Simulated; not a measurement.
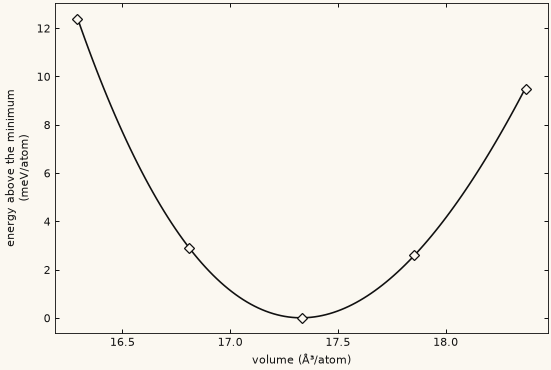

Plotted: energy above the minimum against volume for TlNi₂S₂, space group I4/mmm (No. 139).

Starting cell:
```xyz
5
Lattice="-1.8556 1.8556 6.2917 1.8556 -1.8556 6.2917 1.8556 1.8556 -6.2917" Properties=species:S:1:pos:R:3 pbc="T T T"
Tl    0.0000    0.0000    0.0000
Ni    0.0000    1.8556    3.1459
Ni    1.8556    0.0000    3.1459
S     0.0000    0.0000    4.3575
S     0.0000    0.0000    8.2260
```

Method: third-order Birch-Murnaghan fit to density functional energies at scaled volumes of the given relaxed cell, shape and atoms relaxed at each volume (as far as symmetry leaves them free); energies count from the fitted minimum; plane waves with PAW datasets, Γ-centred k mesh. Level: PBEsol, no spin polarisation.

- wave cutoff: 420 eV
- k mesh: 14×14×14
- occupations: Gaussian
- smearing width: 0.1 eV

From this curve and the settings, what does the calculation give for the pressure at the same points?

The pressure falls from 4.13 GPa at volume 16.291 Å³/atom to −2.69 GPa at 18.371 Å³/atom, and changes sign near 17.34 Å³/atom.

```csv
volume (Å³/atom),pressure (GPa)
16.291,4.13
16.811,1.89
17.331,0.02
17.851,-1.46
18.371,-2.69
```

Limits of the calculation: no spin polarisation, a magnetic state may lie lower.

Wall time of the runs with 5 atoms in the input, where recorded: PBEsol fixed-volume relaxation (4 runs), 37 to 58 s each; PBEsol cell relaxation, 59 s. They ran on 2 threads of Intel Xeon 6975P-C (Granite Rapids). Each time covers all that its run computed. The hosts were shared, so the times are rough. The program was a development build.
